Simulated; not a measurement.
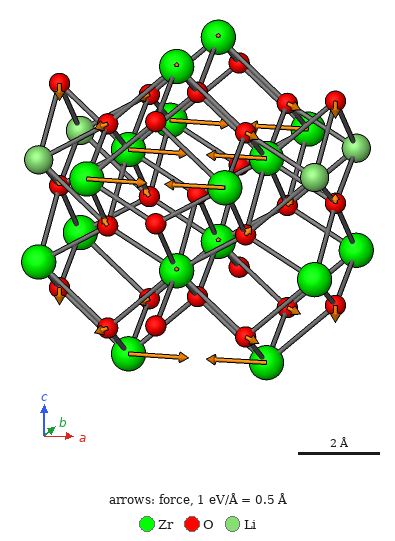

Starting geometry of solid LiZr$_{4}$O$_{8}$ (set up in Pmm2) (coarse preliminary run) with the computed forces as orange arrows. A ball-and-stick model of the atoms within 5.0 Å of the atom that moves most (axes of the cell of the calculation), seen slightly off an axis.

Case: 1 Li put on empty site 1 of 2 host cells, relaxed.

Level of theory: DFT PBE+D3(BJ), scalar-relativistic, plane waves, PAW. (plane-wave cutoff 420 eV; k-point mesh 4 × 6 × 4; occupations gaussian; smearing width 0.1 eV; no spin polarisation; cell and atoms relaxed; force threshold 0.0325 eV/Å; at most 70 steps)

What follows when this structure is relaxed?

Answer. It isn't relaxed: the largest force vector, on Zr atoms, is 3.18 eV/Å. The final displacements follow the starting forces only in part (cosine between the two patterns 0.35). After 15 accepted moves (17 points after the start) the energy has fallen by 90.2 meV per atom. The largest force component goes from 3.2 to 0.011 eV/Å. Pressure: 8.98 GPa at the start and 0.05 GPa at the end. The SCF was repeated twice at an unchanged geometry on a basis and grid sized afresh for the cell, which shifted the energy by 3.6 meV per atom at most. The largest move relative to the cell is that of an O atom, 0.43 Å along −c. By element the largest moves are O 0.43 Å, Li 0.36 Å, Zr 0.30 Å. The drawn cell changes as follows: a 7.202 → 7.530 Å (+4.6 %), b 3.601 → 3.482 Å (−3.3 %), c 5.222 → 5.414 Å (+3.7 %); the volume changes by +4.8 %. Some distances before and after: O–Zr 2.394 → 3.030 Å, Li–O 2.394 → 2.794 Å, Zr–Zr 3.601 → 3.241 Å, Li–Zr 2.546 → 2.808 Å. Bond angles that change, for instance: Zr–O–Zr 120.3° → 151.1°, Zr–O–Zr 120.3° → 100.0°, O–Li–O 120.3° → 139.1°. The space group stays Pmm2 (No. 25).

Limits of the set-up: an odd number of electrons was run without spin polarisation, which fails if the electron would localise.

The PBE+D3(BJ) cell relaxation behind this (13 atoms in its input) took 6.6 min of wall time on 2 threads of Arm Neoverse V1, with a peak memory of 0.57 GiB. The command was `dft run input.yaml --threads 2 --pin off --max-ram 5120MiB --backend cpu --events-out ev --progress --plain --runs-dir out`. The machine was shared, so the time is rough. The program was a development build.
